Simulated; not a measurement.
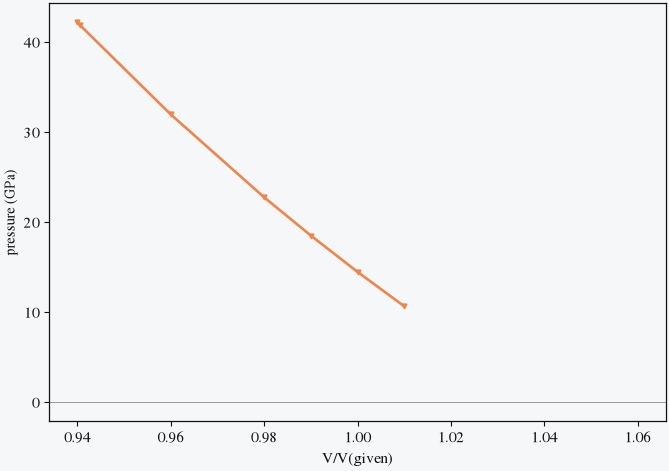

The picture above shows the pressure against V/V(given) for TaN, space group Fm-3m (No. 225).

Cell as given: a = 3.082 Å, b = 3.082 Å, c = 3.082 Å, α = 60.00°, β = 60.00°, γ = 60.00°; 2 atoms.

Calculation: periodic Kohn-Sham DFT of a crystal at fixed atoms, scaled to the stated factor times the given cell; pressure positive in compression. Level: PBE.

- method: frozen-core PAW
- relativity: scalar
- k mesh: 9×9×9
- occupations: Fermi–Dirac
- smearing width: 0.02 eV
- wave cutoff: 420 eV
- PAW set: soft_2

V(given) is 10.35 Å³/atom.

The points at V/V(given) 1.0200, 1.0400 and 1.0600 are left out of the plot. What values does the calculation give there?

```tsv
V/V(given)	pressure (GPa)
1.0200	7.0
1.0400	0.3
1.0600	-5.8
```

Note: no spin-orbit coupling on heavy atoms.

Run times: 10 timed runs behind this (inputs of 2 atoms) took 2.4 to 27 s of wall time each (median 2.8 s), on one thread of Arm Neoverse V1 or Intel Xeon Platinum 8259CL (Skylake/Cascade Lake). The hosts were shared with other jobs. The program was a development build.
